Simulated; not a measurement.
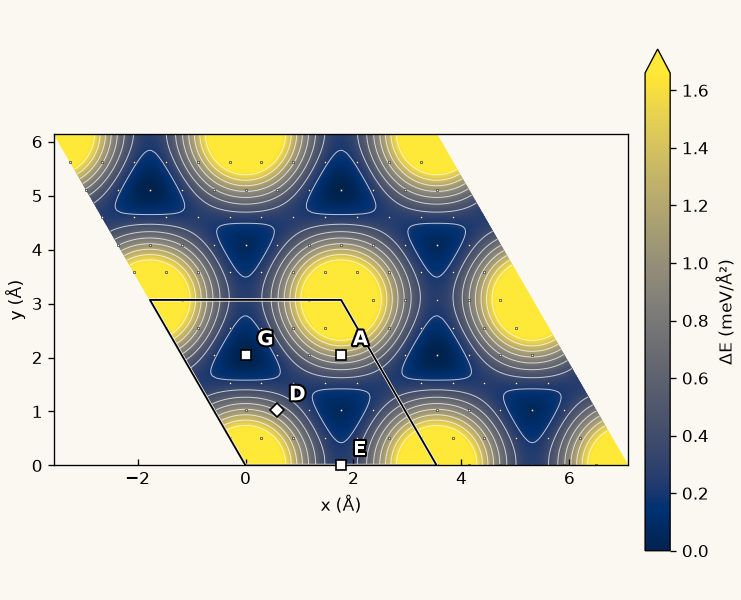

A bilayer of two PtS₂ sheets (1T type) (6 atoms in the cell). The upper layer of a bilayer is slid over the lower one; relaxed at each slide: nothing; the origin of the map has S4 above S3; the distance between the facing planes is held at 3.64 Å. Places are given modulo a cell vector. The map is drawn in real space over the plane of the slide. The grid has 6 × 6 points; 10 points were computed and 26 follow by symmetry. Energies: meV/Å², counted from the lowest grid point. At a held distance the lowest stacking need not be the one that binds best once the distance relaxes. Computed with an electronic-structure code, DFT PBE+D3(BJ), scalar-relativistic, plane waves, PAW. Settings: cutoff 420 eV, k-mesh 9×9×1, gaussian smearing 0.05 eV, no spin polarisation.

Drawn: a smooth colour map with a few white contour lines, dots at the grid points, the outline of one cell of the 2 × 2 shown, one colour for all values above the top of the scale, lettered points. Between grid points the surface is interpolated.

**What kind of point is each of A, D, E, G: minimum, saddle, maximum or slope?**

A: on a slope; D: on a slope; E: saddle point; G: minimum. (In these two coordinates alone; a stationary point may lie a little off the grid point.)

**Rank the lettered points by energy, lowest first.**

G (0.00 meV/Å²), E (0.25 meV/Å²), D (0.78 meV/Å²), A (1.07 meV/Å²).

PAW datasets: the set soft_1.

Time and hardware: the run behind this (6 atoms in its input) took 5.5 min of wall time on one thread of Arm Neoverse V1. Launch command: `dft run input.yaml --threads 1 --pin off --max-ram 3072MiB --backend cpu --events-out ev --progress --plain --runs-dir out`. The host was shared, and the program was a development build.
